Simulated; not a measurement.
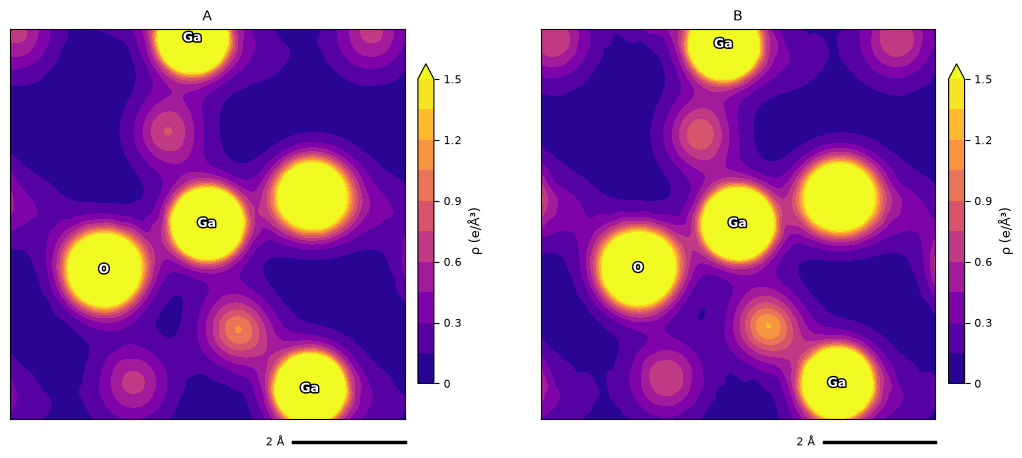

Ga₂O₃. The valence electron density of two cells that differ in size, on the (101̄) plane of each (indices in the axes of the calculation cell), at one length scale and on one colour scale; one has 9.8 and the other 10.9 Å³ an atom.

All numbers below come from Kohn-Sham DFT of a periodic cell, PBE with D3(BJ), built-in PAW.

In a PAW calculation such maps are meaningful between the atoms, not at the nuclei.

The larger cell:

```
Ga O
1.0
     0.00000   -3.07707    0.00000
     6.18736    1.53853    0.00000
    -1.40423    0.00000    5.70410
Ga O
4 6
Direct
  0.34134 0.68268 0.68598
  0.65866 0.31732 0.31402
  0.90950 0.81900 0.20540
  0.09050 0.18100 0.79460
  0.50410 0.00820 0.74340
  0.49590 0.99180 0.25660
  0.82670 0.65340 0.43680
  0.17330 0.34660 0.56320
  0.83550 0.67100 0.89020
  0.16450 0.32900 0.10980
```

The smaller cell: a = 2.975 Å, b = 6.165 Å, c = 5.680 Å, α = 103.41°, β = 90.00°, γ = 103.96°.

Question: Which panel shows the smaller cell, and what does the compression change?

Answer: Panel B is the smaller cell, by 10 % in volume. From the larger cell to the smaller, one Ga–O contact goes from 2.03 to 1.96 Å, and the density at its midpoint from 0.55 to 0.64 e/Å³; the pressure goes from −1.4 to 22 GPa; the Kohn–Sham gap goes from 2.1 eV to 3.0 eV.

Time and hardware: of two timed runs behind this (PBE+D3(BJ) single point; inputs of 10 atoms), the shorter took 24 s of wall time and the longer 27 s, on 2 threads of Arm Neoverse V1. Launch command: `dft run input.yaml --threads 2 --pin off --max-ram 5120MiB --backend cpu --events-out ev --progress --plain --runs-dir out`. The hosts were shared with other jobs. The program was a development build.
